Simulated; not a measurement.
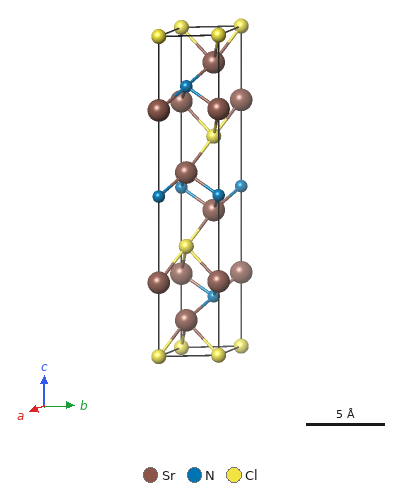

The input geometry (ball-and-stick view of the cell 3 times as large as that of the calculation, set on its symmetry axes, seen slightly off an axis). An atom can appear more than once, as a periodic image.

## Sr$_{2}$NCl: band-structure calculation

System: Sr$_{2}$NCl (4 atoms in the cell).
Method: DFT, PBE, PAW with the program's default frozen-core files, scalar-relativistic, no spin polarisation.

The structure derives from an entry of the Crystallography Open Database. It belongs to a series of runs on one base structure; here: PAW files in place of LAPW.

## The program's output
```
basis.fft_grid_basis auto: the FFT boxes are laid along the combinations [[1, -1, 0], [0, 1, 0], [0, -1, 1]] of the cell's own vectors, 3.889, 7.319 and 3.889 Å long. The dense box has 27×50×27 points. Along the cell's own vectors, as sized, it would have 50×50×50, 3.43 times as many. Of the 12 symmetry operations that the crystal satisfies within crystal.symmetry.tolerance (time reversal apart; of a slab, those that keep its plane) the dense box along the cell's own vectors carries 12, and the one as laid loses 8 of those. basis.fft_grid_basis: typed keeps the cell's own vectors: state it where this run's energies or levels are differenced outside the engine with another run's, or held beside a run that keeps those vectors. Those combinations have planes normal to reciprocal vector 3, as the cell's own vectors have. Each planar average written beside output.write_density, output.write_potential has a row for each plane of the box: 27. The volumetric files lie along those combinations, not along the cell's own vectors: a cube or XSF file states them, and fields.json those of NumPy files.
Sr: output.efg is read without spin–orbit coupling, which moves field gradients at and beside such atoms by some per cent and up to a factor of two; PAW files take it under magnetization.noncollinear and magnetization.spin_orbit
Engine: dft, aarch64-unknown-linux-gnu
Pseudopotentials: kind: paw
Pseudopotential: Sr, paw, valence charge 10, recommended cutoff 420 eV (normal), Sr.paw
Pseudopotential: N, paw, valence charge 5, recommended cutoff 420 eV (normal), N.paw
Pseudopotential: Cl, paw, valence charge 7, recommended cutoff 420 eV (normal), Cl.paw
Functional definition: PBE
  parameter kappa = 0.804
  parameter beta = 0.06672455060314922
  exchange = pbe_x(kappa = kappa, mu = beta*pi^2/3)
  correlation = pbe_c(beta = beta)
Crystal: 4 atoms, lattice volume = 91.221 Å³
Basis set: ecut = 420 eV, 1811 PW (Γ), FFT grids on a1−a2, a2, −a2+a3, exchange–correlation on 54×100×54 points (8 copies of the dense FFT grid, shifted against one another)
Bands: 20, of which v1, the nominal top of the filled ones, is band 16 counted from 1 (15 counted from 0)
Symmetry: 12 space group operations
Space group: R-3m (ITA 166), of the structure as read, at distance tolerance 4.5e-5 Å
k-points: 85 of 729
Non-local potential: Sr, projectors of the file, l = 0: 3, l = 1: 2, l = 2: 2
Non-local potential: N, projectors of the file, l = 0: 2, l = 1: 2, l = 2: 1
Non-local potential: Cl, projectors of the file, l = 0: 2, l = 1: 2, l = 2: 2
PAW form: soft (Blöchl's): semilocal exchange-correlation on the pseudo side does not see the compensation charge
PAW one-centre angular grid: Sr, 110 points (default); XC on 64 Gauss nodes
PAW one-centre angular grid: N, 110 points (default); XC on 64 Gauss nodes
PAW one-centre angular grid: Cl, 110 points (default); XC on 64 Gauss nodes
Initial density: superposition of atomic densities (neutral atoms: chi_scale 0, normalization atom), corrected by the library's trained network
Initial wavefunctions: pseudopotential atomic-orbital guess
Functional: x = pbe(κ = 0.804, μ = 0.2195149727645171), c = pbe(β = 0.06672455060314922)
SCF iter   1: F=—  HF=-8557.624989 eV  |F-HF|=—  |Δ(HF+E_count)|=         —  Δρ=7.25e-4  dr2=2.31e-4  ethr=1.77e-3  ⟨swp⟩=10.2  Hψ=11323  notcnv=0
preconditioner: auto → Resta (q_TF=auto, 2.291 Å⁻¹)  ε∞=3.2  [insulator: Δε(μ)=1.897 eV  Ē_g=13.883 eV  σ=0.020 eV  W_gap=1.00  n_scr=22 (ndim 8)  ℏωp=20.6 eV  f_vac=0.002  D(μ)=0.00/eV (n_scr^D=0)  ε∞_Penn≈3.2]
SCF iter   2: F=—  HF=-8557.627082 eV  |F-HF|=—  |Δ(HF+E_count)|=   2.09e-3  Δρ=4.58e-4  dr2=1.59e-4  ethr=7.21e-7  ⟨swp⟩=3.0  Hψ=5275  notcnv=0
SCF iter   3: F=—  HF=-8557.627204 eV  |F-HF|=—  |Δ(HF+E_count)|=   1.22e-4  Δρ=2.43e-4  dr2=3.78e-5  ethr=4.98e-7  ⟨swp⟩=2.0  Hψ=2605  notcnv=0
SCF iter   4: F=—  HF=-8557.627261 eV  |F-HF|=—  |Δ(HF+E_count)|=   5.72e-5  Δρ=9.99e-5  dr2=1.14e-5  ethr=1.18e-7  ⟨swp⟩=2.0  Hψ=2806  notcnv=0
SCF iter   5: F=—  HF=-8557.627263 eV  |F-HF|=—  |Δ(HF+E_count)|=   2.37e-6  Δρ=4.28e-5  dr2=2.32e-6  ethr=3.55e-8  ⟨swp⟩=2.0  Hψ=2295  notcnv=0
SCF iter   6: F=-8557.627264 eV  HF=-8557.627264 eV  |F-HF|=2.58e-9  |Δ(HF+E_count)|=   6.89e-7  Δρ=8.43e-6  dr2=7.38e-8  ethr=3.13e-10  ⟨swp⟩=9.6  Hψ=15519  notcnv=0
SCF 1 converged in 6 iterations: F = -8557.627264 eV  dr2 = 7.38e-8
  greatest PAW one-centre occupation: 0.987 electrons in one spin orbital (limit 2), on the Sr atom at site 1 (counted from 0), in its partial waves of l = 0
NSCF: frozen V_eff on 113 k-points
SCF converged after 6 iterations
Free energy (F): -8557.627264 eV
Harris-Foulkes:  -8557.627264 eV  (|F-HF|=2.58e-9)
Internal energy: -8557.627264 eV  (E = F + TS)
E sigma→0 (E₀):  -8557.627264 eV
Fermi energy:    8.652719 eV
--- Per-component energies (eV) ---
  E_band       = -164.377678
  E_kinetic    = 783.701383
  E_local      = -1675.363605  (includes V_loc(G=0)·N_el)
  E_nonlocal   = 477.944452
  E_hartree    = 435.742842
  E_xc         = -516.490194
  E_vxc        = -525.972409  (∫ρ·V_xc dr)
  E_paw        = -6175.069952  (= ΣΔE_a)
  E_vpaw       = -96.176579  (= ΣTr[D̂ρ^β])
  E_aug_tail   = 0.000177  (compensation charges beyond the density's cutoff)
  E_ewald      = -1888.092368
  E_smearing   = -0.000000  (= −TS)
  E_closure    = 0.000000  (closes the sum)
  Σ components = -8557.627264   (vs F -8557.627264, Δ=0.00e0)
--- Forces (eV/Å), atoms counted from 1 ---
  atom   1  Sr     0.00000000     0.00000000    -0.07297932
  atom   2  Sr     0.00000000    -0.00000000     0.07297932
  atom   3  N      0.00000000     0.00000000     0.00000000
  atom   4  Cl    -0.00000000    -0.00000000    -0.00000000
  max |Σ_I F_I| component: 4.63e-18 eV/Å
--- Stress (GPa, compression-positive) ---
        1.126300       0.000000       0.000000
        0.000000       1.126300      -0.000000
        0.000000      -0.000000       1.860938
  P = ⅓ Tr σ = 1.3712 GPa (13.712 kbar)
--- PAW observables at the nuclei: V_zz in 10²¹ V/m², potentials from the cell's mean, atoms counted from 1 ---
  atom   1  Sr V_zz =    +3.038561   η = 0.0000   by run symmetry: allowed
            electrostatic potential = -5509.420372 V   contact ρ = 401070.651537 e/Å³
  atom   2  Sr V_zz =    +3.038561   η = 0.0000   by run symmetry: allowed
            electrostatic potential = -5509.420372 V   contact ρ = 401070.651537 e/Å³
  atom   3  N  V_zz =    +0.917458   η = 0.0000   by run symmetry: allowed
            electrostatic potential = -516.792119 V   contact ρ = 1416.228126 e/Å³
  atom   4  Cl V_zz =    +1.611816   η = 0.0000   by run symmetry: allowed
            electrostatic potential = -1776.484105 V   contact ρ = 24093.582852 e/Å³
--- Band table (eV; the first three rows and the last of 85) ---
  k-point 0: bands = ["-26.2069", "-26.1143", "-9.4076", "-8.0880", "-8.0880", "-8.0763", "-8.0215", "-7.9944", "-7.9944", "-2.7377", "2.6365", "3.7671", "3.7671", "6.7988", "7.5170", "7.5170", "9.7631", "11.2579", "11.9927", "11.9927"]
  k-point 1: bands = ["-26.1998", "-26.1124", "-9.3500", "-8.2901", "-8.1894", "-8.1097", "-8.0372", "-7.9978", "-7.7961", "-2.7177", "2.6847", "3.5820", "3.7325", "6.8604", "7.3022", "7.5329", "10.2434", "11.4008", "11.6960", "12.2586"]
  k-point 2: bands = ["-26.1813", "-26.1082", "-9.1981", "-8.5555", "-8.3573", "-8.1591", "-8.0430", "-8.0114", "-7.6961", "-2.6665", "2.7777", "3.1345", "3.6457", "6.9995", "7.1278", "7.5718", "10.8891", "11.0811", "12.1534", "12.5149"]
  k-point 84: bands = ["-26.1976", "-26.1147", "-9.1661", "-8.7510", "-8.1234", "-8.1111", "-8.0434", "-7.9963", "-7.5574", "-2.7478", "2.7428", "3.5754", "3.7430", "6.5027", "7.3908", "7.4664", "10.8181", "11.5965", "11.8744", "12.3866"]
--- Löwdin populations: 4 sites ---
  site symbol       q [e]
     0     Sr      8.4358
     1     Sr      8.4358
     2      N      6.7375
     3     Cl      7.7044
  spilling = 0.021454 (of n_electrons = 32.000000)
--- Bader charges: 4 sites ---
  site symbol  charge [e]  shift [e]
     0     Sr      1.3899     0.0001
     1     Sr      1.3899     0.0001
     2      N     -1.9278     0.0001
     3     Cl     -0.8520     0.0000
  estimated error of the sums over rays = 4.4e-4 e
```

## File populations.tsv
```
# site	symbol	l	j	q
# orbitals = lowdin
# n_electrons = 32.000000
# spilling = 0.021454
0	Sr	0_4S	-	1.966032
0	Sr	0_5S	-	0.491544
0	Sr	1_4P	-	5.978231
1	Sr	0_4S	-	1.966032
1	Sr	0_5S	-	0.491544
1	Sr	1_4P	-	5.978231
2	N	0_2S	-	1.817598
2	N	1_2P	-	4.919858
3	Cl	0_3S	-	1.921512
3	Cl	1_3P	-	5.782893
```

## File rho_z.tsv
```
# z_ang	rho[e/angstrom^3]
# format = dft-planar-average/11
# lattice	1.944298618	1.122541330	6.965900000
# lattice	-1.944298618	1.122541330	6.965900000
# lattice	0.000000000	-2.245082661	6.965900000
# sites	4
# site	38	0.000000000	-0.000000000	4.823189160
# site	38	0.000000000	-0.000000000	16.074510840
# site	7	0.000000000	-0.000000000	10.448850000
# site	17	0.000000000	0.000000000	0.000000000
0.000000	3.401016e-1
0.271065	3.498324e-1
0.542130	3.719989e-1
0.813195	3.908914e-1
1.084260	3.941396e-1
1.355325	3.817485e-1
1.626390	3.640814e-1
1.897455	3.509452e-1
2.168520	3.439481e-1
2.439585	3.391645e-1
2.710650	3.330855e-1
2.981715	3.244425e-1
3.252780	3.143743e-1
3.523844	3.070599e-1
3.794909	3.070599e-1
4.065974	3.143743e-1
4.337039	3.244425e-1
4.608104	3.330855e-1
4.879169	3.391645e-1
5.150234	3.439481e-1
5.421299	3.509452e-1
5.692364	3.640814e-1
5.963429	3.817485e-1
6.234494	3.941396e-1
6.505559	3.908914e-1
6.776624	3.719989e-1
7.047689	3.498324e-1
```

## File v_z.tsv
```
# z_ang	v_es[eV]	v_tot[eV]
# format = dft-planar-average/11
# xc	pbe
# density_cutoff_ev	1680
# datasets	Sr=:simpson_from_first_knot:soft	N=:simpson_from_first_knot:soft	Cl=:simpson_from_first_knot:soft
# lattice	1.944298618	1.122541330	6.965900000
# lattice	-1.944298618	1.122541330	6.965900000
# lattice	0.000000000	-2.245082661	6.965900000
# sites	4
# site	38	0.000000000	-0.000000000	4.823189160
# site	38	0.000000000	-0.000000000	16.074510840
# site	7	0.000000000	-0.000000000	10.448850000
# site	17	0.000000000	0.000000000	0.000000000
0.000000	1.679734e0	-8.047808e0
0.271065	1.485481e0	-8.232773e0
0.542130	9.976801e-1	-8.707571e0
0.813195	4.429021e-1	-9.262206e0
1.084260	5.145914e-2	-9.668005e0
1.355325	-8.100816e-3	-9.735054e0
1.626390	3.263324e-1	-9.351419e0
1.897455	1.004952e0	-8.542286e0
2.168520	1.890780e0	-7.471636e0
2.439585	2.842296e0	-6.320900e0
2.710650	3.730412e0	-5.237082e0
2.981715	4.423261e0	-4.360421e0
3.252780	4.849668e0	-3.788341e0
3.523844	5.038692e0	-3.520768e0
3.794909	5.038692e0	-3.520768e0
4.065974	4.849668e0	-3.788341e0
4.337039	4.423261e0	-4.360421e0
4.608104	3.730412e0	-5.237082e0
4.879169	2.842296e0	-6.320900e0
5.150234	1.890780e0	-7.471636e0
5.421299	1.004952e0	-8.542286e0
5.692364	3.263324e-1	-9.351419e0
5.963429	-8.100816e-3	-9.735054e0
6.234494	5.145914e-2	-9.668005e0
6.505559	4.429021e-1	-9.262206e0
6.776624	9.976801e-1	-8.707571e0
7.047689	1.485481e0	-8.232773e0
```

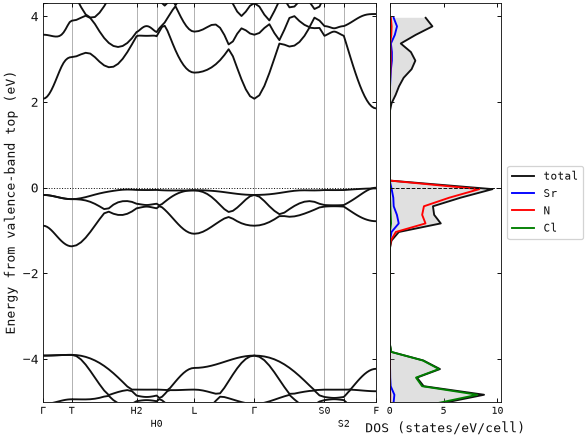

Band structure along Γ–T–H2–H0–L–Γ–S0–S2–F and density of states (projected on Löwdin-orthogonalised atomic shells), with energies from the valence-band top. There is a gap of 1.85 eV on this path, direct, at F.

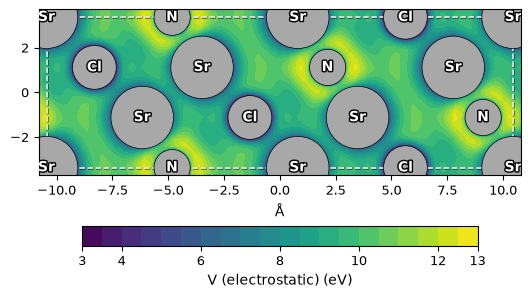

Electrostatic potential (local pseudopotential plus Hartree) felt by an electron on the (110) plane of the conventional cell. Grey discs, where drawn, cover atomic cores. The section cuts through Sr, N and Cl sites. Outside the cores the potential energy rises away from the atoms and is highest about 1.2 Å from the nearest atoms; outside the discs it spans about 10 eV, and its zero is arbitrary. The fields are those of the smooth PAW valence density.

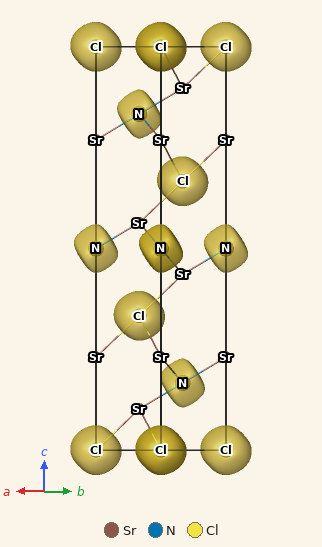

Isosurface of the ELF at 0.65 (yellow), seen along [110]. Only the valence region is drawn (cores and ρ < 0.01 e/Å³ removed). Sticks mark near contacts. The outline is the cell set on symmetry axes. Profiles from the grid: Sr–N (2.61 Å): the ELF peaks at about 0.80 in the valence shell of N, 0.7 Å from its nucleus, and drops to about 0.10 between the two atoms (a closed-shell, largely ionic contact). Sr–Cl (3.10 Å): the ELF peaks at about 0.90 in the valence shell of Cl, 0.8 Å from its nucleus, and drops to about 0.05 between the two atoms (a closed-shell, largely ionic contact).

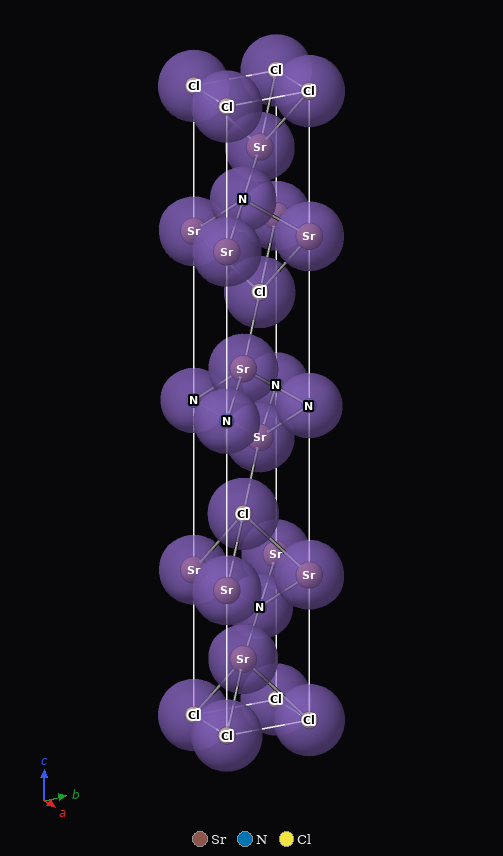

Isosurface of the valence electron density at 0.3 e/Å³ (purple), seen at an oblique angle. Sticks mark near contacts. The outline is the cell set on symmetry axes. At this value the density breaks into separate islands; it holds about 80 % of the electrons treated as valence (semicore included). It is pinched off along the Sr–N (2.61 Å) and Sr–Cl (3.10 Å) contacts. On the grid the lowest density along these lines, outside the cores, is 0.24 e/Å³ (Sr–N, 2.61 Å) and 0.11 e/Å³ (Sr–Cl, 3.10 Å).

The run was set up as follows.

## Input
```yaml
crystal:
  lattice:
    - [1.9442986176, 1.1225413302, 6.9659]
    - [-1.9442986176, 1.1225413302, 6.9659]
    - [0.0, -2.2450826605, 6.9659]
  atoms:
    - { symbol: Sr, position: [0.2308, 0.2308, 0.2308] }
    - { symbol: Sr, position: [0.7692, 0.7692, 0.7692] }
    - { symbol: "N", position: [0.5, 0.5, 0.5] }
    - { symbol: Cl, position: [0.0, 0.0, 0.0] }
kpoints:
  mp_grid: { grid: [9, 9, 9] }
  band_path:
    path:
      - [0.0, 0.0, 0.0]
      - [0.5, 0.5, 0.5]
      - [0.8160208667, 0.1839791333, 0.5]
      - [0.5, -0.1839791333, 0.1839791333]
      - [0.5, 0.0, 0.0]
      - [0.0, 0.0, 0.0]
      - [0.3419895667, -0.3419895667, 0.0]
      - [0.6580104333, 0.0, 0.3419895667]
      - [0.5, 0.0, 0.5]
    npoints: 14
scf:
  occupations: { method: fermi_dirac, width: 0.02 }
hamiltonian:
  xc: pbe
  pseudopotentials: { kind: paw }
output:
  forces: true
  stress: true
  eigenvalues: true
  efg: { contact_densities: true }
  populations: true
  bader: true
  dos: { projected: true, de: 0.2, e_range: [-14, 8] }
  write_density: true
  write_potential: true
  elf: true
  volumetric_format: npy
```

Launch command:
```bash
dft run input.yaml --threads 1 --pin off --max-ram 4096MiB --backend cpu --events-out ev --progress --plain --runs-dir out
```

## Summary

- outcome: converged
- space group (tolerance 0.01 Å): R-3m (166)
- electrons treated: 32
- free energy: −8557.6273 eV
- Fermi energy: 8.653 eV
- gap on the k-point mesh: 1.90 eV
- pressure: 1.37 GPa
- field gradient V_zz (10²¹ V/m²): Sr 3.04, Sr 3.04, N 0.92, Cl 1.61
- largest force (length of the vector): 0.073 eV/Å
- hardware: 1 thread of Arm Neoverse V1, 24 GiB of memory available, shared host
- wall time: 33 s
- peak memory: 0.45 GiB

The program warns: the field gradients leave out spin–orbit coupling.
